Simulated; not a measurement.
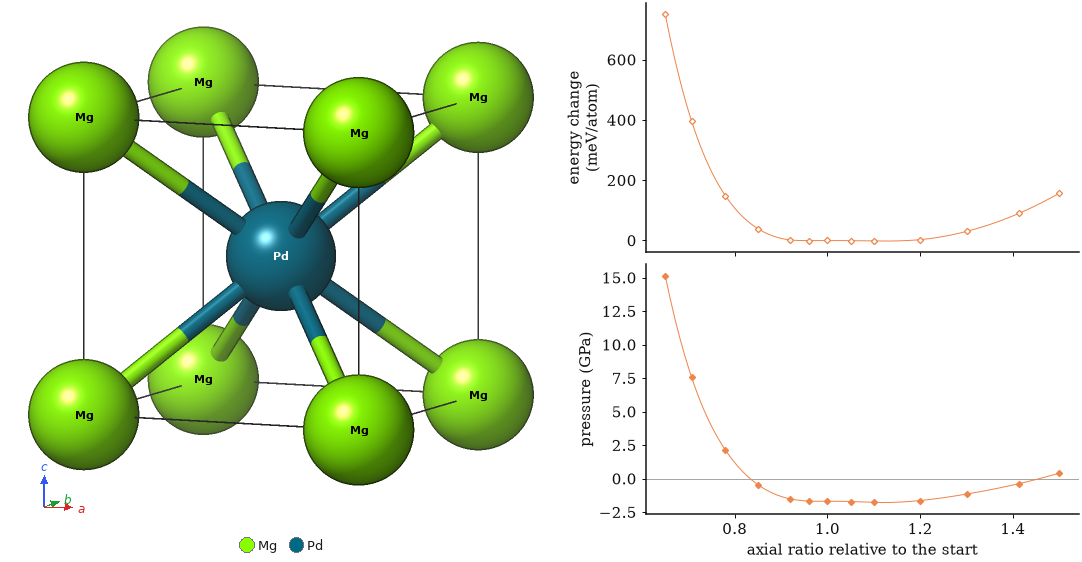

The figure shows the energy change and pressure against relative axial ratio for MgPd, space group Pm-3m (No. 221). The cell is drawn beside the plot.

Structure:
```xyz
2
Lattice="3.1600 0.0000 0.0000 0.0000 3.1600 0.0000 0.0000 0.0000 3.1600" Properties=species:S:1:pos:R:3 pbc="T T T"
Mg    0.0000    0.0000    0.0000
Pd    1.5800    1.5800    1.5800
```

Method: deformation of a crystal at fixed volume, lengths along the axis scaled against those across it, fractional coordinates fixed, by plane-wave density functional theory with PAW datasets, free energies less that of the undisturbed cell, pressure positive in compression; scalar-relativistic. Level: PBEsol, no spin polarisation.

```
       setting                              value
   wave cutoff                             420 eV
        k mesh                           16×16×16
   occupations                           Gaussian
smearing width                            0.15 eV
       k shift             (0, 0, 0) (mesh steps)
         start                           as given
          path                         tetragonal
axis direction  (0, 0, 1) (Cartesian unit vector)
```

### Where does the curve of the energy change have its lowest point?

The lowest computed point is at relative axial ratio 1.100 (−2 meV/atom).

### Read off the course of the pressure.

It goes from 15.2 GPa at relative axial ratio 0.650 to 0.4 GPa at 1.500, not monotonically, with a low of −1.8 GPa at 1.100, and changes sign near 0.84 and 1.45.

Keep in mind: reference crystal is not relaxed.

Run times: 13 of the runs behind this (PBEsol single point; inputs of 2 atoms) took 5 to 13 s of wall time each (median 9.6 s), on one thread of Arm Neoverse V1. Launch command: `dft run input.yaml --threads 1 --pin off --max-ram 2560MiB --backend cpu --events-out ev --progress --plain --runs-dir out`. The hosts were shared with other jobs. The program was a development build.
